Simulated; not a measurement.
A series of calculations on PbO2

### Relaxation

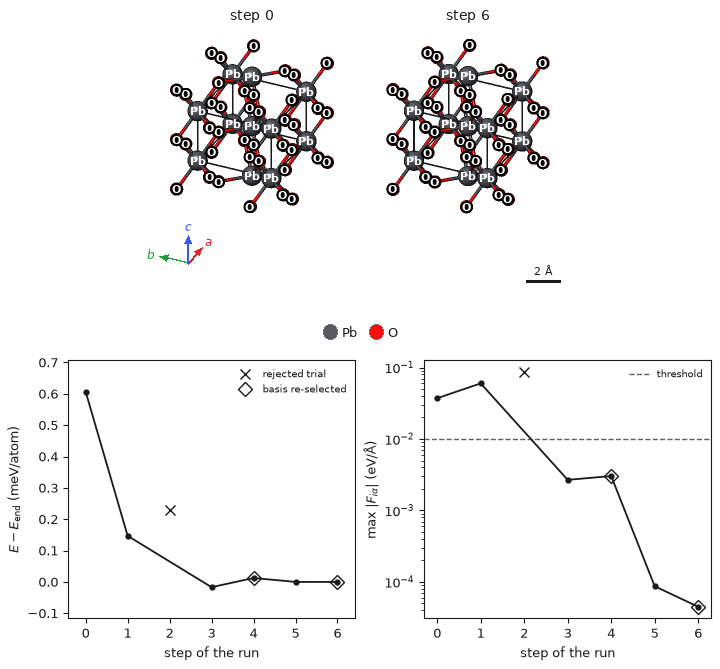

First and last geometry of a relaxation of solid PbO₂ (set up in P4_2/mnm), with the history of the run. The picture is a ball-and-stick view of the cell of the calculation, seen from a free direction.

Case: volume × 0.91, shape and atoms relaxed.

Method: DFT PBEsol, scalar-relativistic, plane waves, PAW.

Input file:
```yaml
crystal:
  lattice:
    - [4.8036772288, 0.0, 0.0]
    - [0.0, 4.8036772288, 0.0]
    - [0.0, 0.0, 3.3597811312]
  atoms:
    - { symbol: Pb, position: [0.0, 0.0, 0.0] }
    - { symbol: Pb, position: [0.5, 0.5, 0.5] }
    - { symbol: O, position: [0.3070491616, 0.3070491616, 0.0] }
    - { symbol: O, position: [0.1929508384, 0.8070491616, 0.5] }
    - { symbol: O, position: [0.6929508384, 0.6929508384, 0.0] }
    - { symbol: O, position: [0.8070491616, 0.1929508384, 0.5] }
basis:
  ecutwfc: 420
kpoints:
  mp_grid: { grid: [8, 8, 10] }
hamiltonian:
  xc: pbesol
scf:
  occupations: { method: gaussian, width: 0.1 }
output:
  forces: true
  stress: true
  eigenvalues: true
relax:
  adjacent_minimum: "off"
  f_tol: 0.01
  max_steps: 30
  cell: { stress_tol: 0.1, fix: [volume] }
```

Command:
```bash
dft run input.yaml --threads 1 --pin off --max-ram 2560MiB --backend cpu --events-out ev --progress --plain --runs-dir out
```

**What do the curves and the structures tell?**

It converged. The energy falls by 0.6 meV per atom in 3 accepted moves (6 points after the start). Largest force component: 0.037 eV/Å at the start, under 0.0001 eV/Å at the end. Pressure: 15.79 GPa at the start and 15.31 GPa at the end. The line search rejected the trial step at point 2 of the run, counted from 0. The SCF was repeated twice at an unchanged geometry on a basis and grid sized afresh for the cell, which shifted the energy by less than 0.05 meV per atom at most. No atom moves by more than 0.005 Å relative to the cell. The drawn cell changes at constant volume: a = b 4.804 → 4.782 Å (−0.5 %), c 3.360 → 3.391 Å (+0.9 %). Some distances before and after: Pb1–O3 2.086 → 2.077 Å, Pb1–O4 2.131 → 2.139 Å. The space group stays P4_2/mnm (No. 136). The run took 90 s on 1 thread of Intel(R) Xeon(R) Platinum 8488C (Sapphire Rapids) (shared host), peak memory 0.5 GiB.

```tsv
step	E − E(0), meV/atom	largest force component, eV/Å	pressure, GPa	note
0	0.00	0.0372	15.79	
1	-0.46	0.0600	15.50	
2	-0.38	0.0860	15.22	rejected
3	-0.62	0.0027	15.37	
4	-0.59	0.0030	15.36	same geometry, new basis
5	-0.61	0.0001	15.31	
6	-0.61	0.0000	15.31	same geometry, new basis
```

### Relaxation

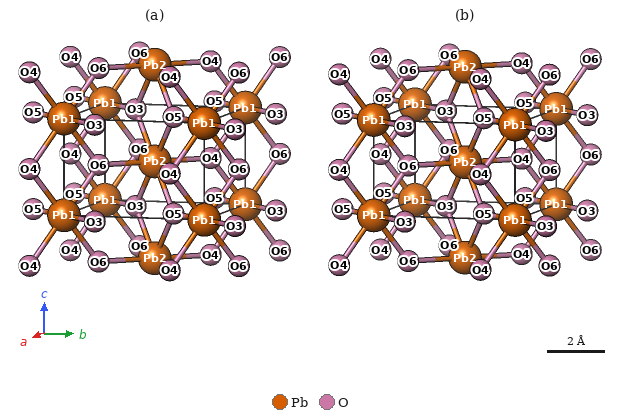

The structure of crystalline PbO2 (set up in P4_2/mnm) before (left) and after (right) a relaxation, at one scale.

Style: ball-and-stick. Shown: the cell of the calculation, slightly off an axis.

Case: volume × 1.10, shape and atoms relaxed.

Method: DFT PBEsol, scalar-relativistic, plane waves, PAW. Settings: plane-wave cutoff 420 eV; k-point mesh 8 × 8 × 10; occupations gaussian; smearing width 0.1 eV; no spin polarisation; cell relaxed at fixed volume; force threshold 0.01 eV/Å; at most 30 steps.

> Summarise the run.

The largest moves relative to the cell, 0.013 Å, are those of O3, O4, O5 and O6. O5 goes along [−1 −1 0]. Pb stays in place. The drawn cell changes at constant volume: a = b 5.201 → 5.237 Å (+0.7 %), c 3.464 → 3.417 Å (−1.4 %). Near-neighbour distances that change, for instance: Pb1–O3 2.274 → 2.302 Å, Pb1–O4 2.229 → 2.209 Å. The space group stays P4_2/mnm (No. 136). After 4 accepted moves (7 points after the start) the energy has fallen by 1.6 meV per atom. The largest force component goes from 0.078 to 0.00021 eV/Å. The pressure goes from −9.59 to −8.73 GPa. The line search rejected the trial step at point 2 of the run, counted from 0. At 2 points the geometry stayed and the basis and grid were re-selected for the new cell (energy shift of 0.2 meV per atom at most each time).

### A change

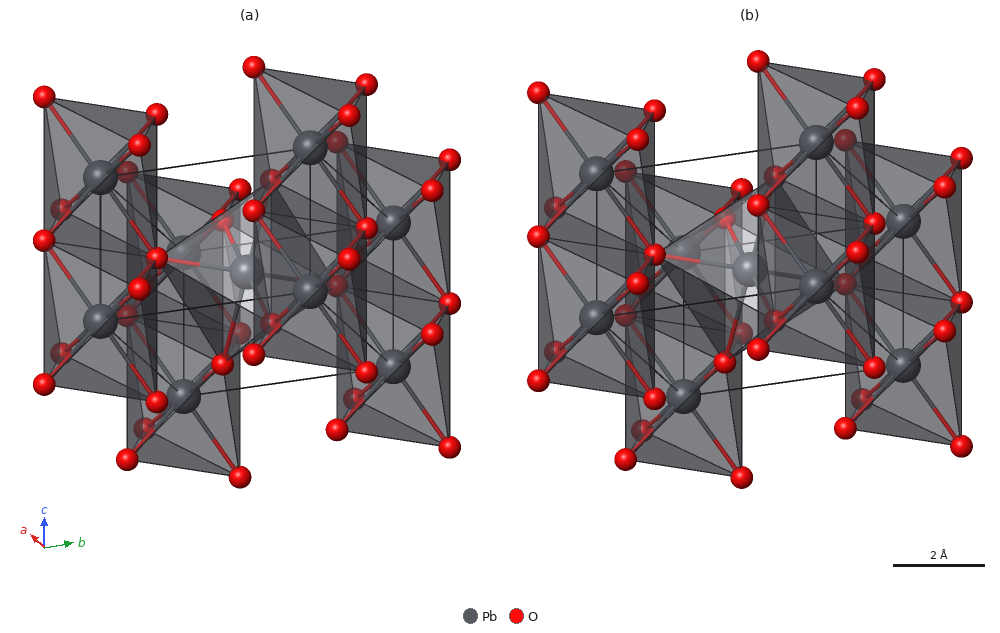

Left: crystalline PbO2 (set up in P4_2/mnm). Right: the same structure after one change, at the same scale. Style: polyhedral. Shown: the cell of the calculation, from a free direction.

These are results of DFT PBEsol, scalar-relativistic, plane waves, PAW, not measurements. (plane-wave cutoff 420 eV; k-point mesh 8 × 8 × 10; occupations gaussian; smearing width 0.1 eV; no spin polarisation)

**What was changed?**

The volume is changed by +10.0 %. The cell's shape and the atoms are relaxed at that volume.

**How do the computed properties respond?**

The energy rises by 43.8 meV per atom. The pressure goes from 0.0 to −8.7 GPa. The drawn cell changes as follows: a = b 4.997 → 5.237 Å (+4.8 %), c 3.411 → 3.417 Å (+0.2 %); the volume changes by +10.0 %. The largest moves relative to the cell, 0.024 Å, are those of O atoms. Pb stays in place. Some distances before and after: O–Pb 2.179 → 2.209 to 2.302 Å. The space group stays P4_2/mnm (No. 136).
